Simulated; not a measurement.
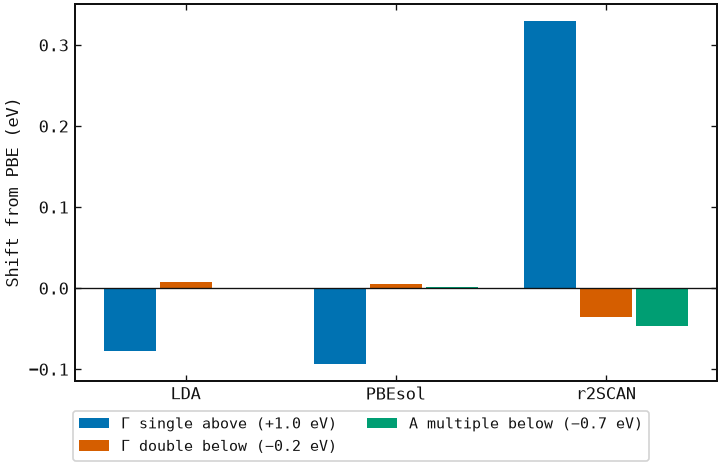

Levels near the Fermi level of hcp Pd, space group P6_3/mmc (No. 194), 2 atoms in the cell (a = 2.784 Å, c = 4.629 Å (hexagonal axes)), a metal, by four methods on one cell, as shifts from PBE. Each level is counted from the Fermi level of its run and named by k point, degeneracy (spin aside) and side; the legend gives its PBE energy.

Question: Which method departs most from PBE, and how?

Answer: r2SCAN: it moves Γ single above by +0.33 eV, Γ double below by −0.04 eV and A multiple below by −0.05 eV. At these levels the other methods stay within 0.09 eV of PBE.

| method | Γ single above (eV) | Γ double below (eV) | A multiple below (eV) |
| --- | --- | --- | --- |
| LDA | 0.88 | −0.23 | −0.66 |
| PBE | 0.96 | −0.23 | −0.66 |
| PBEsol | 0.86 | −0.23 | −0.66 |
| r2SCAN | 1.29 | −0.27 | −0.71 |

Settings. LDA: all-electron LAPW, 11×11×6 k mesh, Fermi-Dirac smearing of 0.05 eV. PBE: all-electron LAPW, 11×11×6 k mesh, Fermi-Dirac smearing of 0.05 eV. PBEsol: all-electron LAPW, 11×11×6 k mesh, Fermi-Dirac smearing of 0.05 eV. r2SCAN: all-electron LAPW, 11×11×6 k mesh, Fermi-Dirac smearing of 0.05 eV. No run carries moments or holds spin-orbit coupling.

With so many states at the Fermi level a magnetic or distorted state may lie lower. This isn't the form of Pd at room conditions, which is fcc. The Fermi levels are those of this mesh and smearing.

Wall times with 2 atoms in the input: PBE band structure, 31 s; LDA band structure, 48 s; PBEsol band structure, 48 s; r2SCAN band structure, 58 s. They ran on one thread of Arm Neoverse N1 or Intel Xeon at 2.7 GHz. Launch command: `dft run input.yaml --threads 1 --pin off --max-ram 3072MiB --backend cpu --events-out ev --progress --plain --runs-dir out`. Each time covers all that its run computed. The hosts were shared, so the times are rough. The program was a development build.
